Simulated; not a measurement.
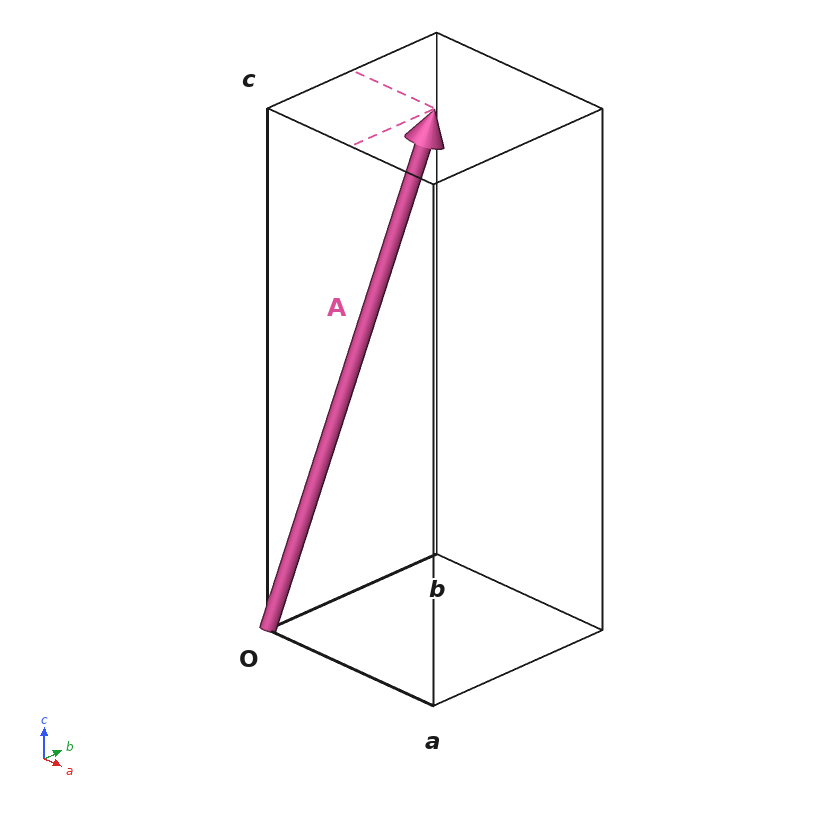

The arrow starts at a corner of the unit cell and ends on its surface; where a tip isn't a corner, dashed lines run from it parallel to the axes. Crystal: ZnO, the input geometry of an electronic-structure calculation (not necessarily at equilibrium). Symmetry computed with spglib at a tolerance of 0.002 Å; standard conventional cell.

a = 3.279 Å, b = 3.279 Å, c = 5.293 Å, α = 90.00°, β = 90.00°, γ = 120.00°.

Give [uvw] of the arrow.

Arrow A runs from (0, 0, 0) to (1/2, 1/2, 1), so [1 1 2], in four indices [1 1 −2 6].

How long is the vector ua + vb + wc?

11.083 Å.

Run time: a run of the PBE single point behind this (16 atoms in its input) needed 4.2 s on 4 threads of Arm Neoverse V1, with a peak memory of 0.64 GiB. The host was shared, and the program was a development build.
